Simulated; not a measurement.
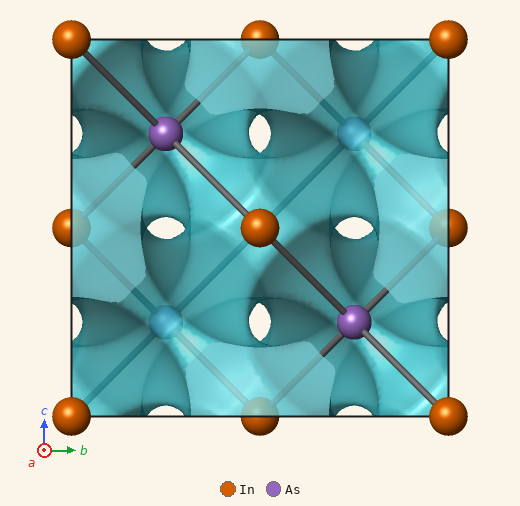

The teal surface encloses the points that the centre of a probe sphere of radius 0.50 Å can occupy in InAs (F-43m, No. 216), computed on a grid of about 0.13 Å (1×1×1 cells shown, view along the a axis; pale faces close the region where the box cuts it).

Hard-sphere model; covalent radii (Cordero): In 1.42 Å, As 1.19 Å.

The cell is taken from a calculation's input that goes back to an entry of the Crystallography Open Database (an earlier step may have relaxed or displaced it).

```
In As
1.0
     6.04800    0.00000    0.00000
     0.00000    6.04800    0.00000
     0.00000    0.00000    6.04800
In As
4 4
Direct
  0.00000 0.00000 0.00000
  0.00000 0.50000 0.50000
  0.50000 0.00000 0.50000
  0.50000 0.50000 0.00000
  0.25000 0.25000 0.25000
  0.25000 0.75000 0.75000
  0.75000 0.25000 0.75000
  0.75000 0.75000 0.25000
```

> Do these regions connect?

Where they connect, they form a three-dimensional network.

> What share of the cell can the probe's centre reach?

About 28 % of the volume (62 Å³ of 221.2 Å³).

> Give the largest included and the largest free sphere.

The largest sphere that fits anywhere has a diameter of 2.86 Å; the largest that can travel through the crystal, about 2.1 Å.

> How does the connectivity change as the probe shrinks?

Below a radius of about 1.05 Å the space forms a three-dimensional network. These are grid estimates, good to about 0.05 Å.

Run time: a run of the PBEsol single point behind this (2 atoms in its input) needed 9 s of wall time on one thread of AMD EPYC 7R43 (Zen 3), with a peak memory of 0.47 GiB. Launch command: `dft run input.yaml --threads 1 --pin off --max-ram 2560MiB --backend cpu --events-out ev --progress --plain --runs-dir out`. The host was shared with other jobs. The program was a development build.
